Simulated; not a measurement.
The structure in question:

```xyz
6
Lattice="3.1268 0.0000 0.0000 -1.5634 2.7079 0.0000 0.0000 0.0000 12.1599" Properties=species:S:1:pos:R:3 pbc="T T T"
W     0.0000    1.8053    3.0400
W     1.5634    0.9026    9.1199
S     0.0000    1.8053    7.5580
S     1.5634    0.9026    1.4780
S     0.0000    1.8053   10.6819
S     1.5634    0.9026    4.6019
```

Question: Interpret the file: composition, symmetry and coordination.

Answer: The formula is WS2. It is primitive hexagonal, space group P6_3/mmc (No. 194). It belongs to the family called 2H molybdenite (MoS₂) type. The cell comprises 2 formula units: 2 W, 4 S. Each W has six S in a trigonal prismatic arrangement at 2.39 Å. Around each S lie three W in a trigonal pyramidal arrangement at 2.39 Å. Some metal-metal contacts may not be counted. The contacts within bonding distance build WS2 layers parallel to (001).

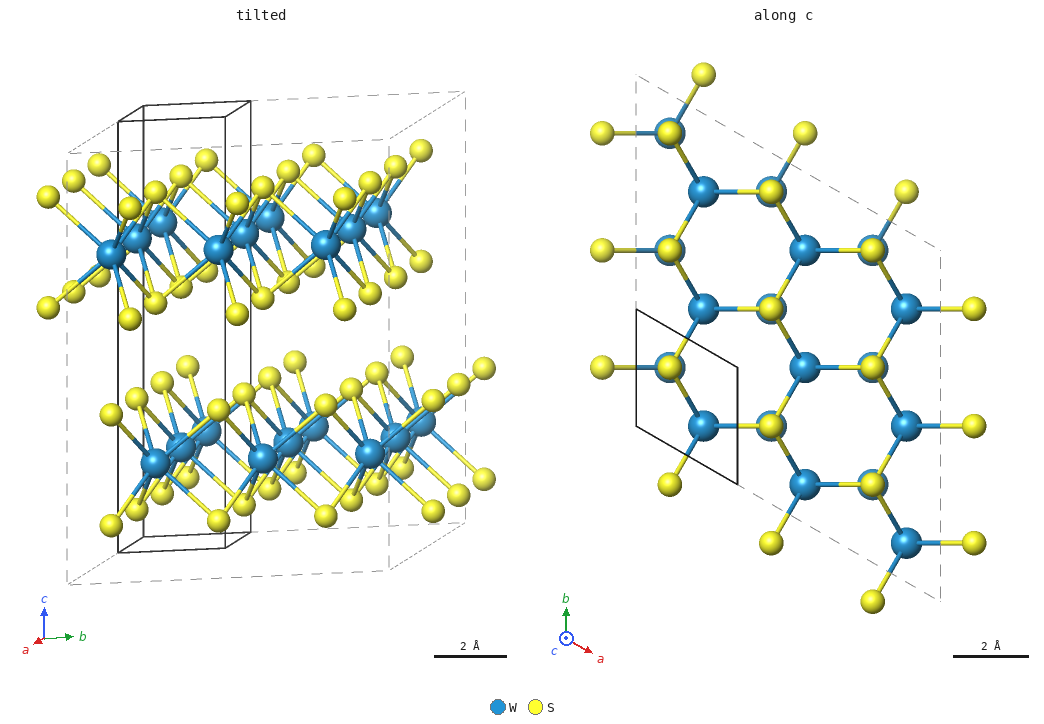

We look at a ball-and-stick model of the crystal slightly off an axis and along the c axis. A block of 3×3×1 cells is shown, with one conventional unit cell in solid outline. A few atoms beyond the faces are included.

It goes back to a structure as deposited in the Crystallography Open Database. The structure drawn was relaxed with the program, DFT LDA, scalar-relativistic, plane waves, PAW.

Cost: the LDA cell relaxation behind this (6 atoms in its input) took 40 s of wall time on 2 threads of AMD EPYC 9R45 (Zen 5), with a peak memory of 0.69 GiB. Launch command: `dft run input.yaml --threads 2 --pin off --max-ram 5120MiB --backend cpu --events-out ev --progress --plain --runs-dir out`. The host was shared, so the time is rough. The program was a development build.
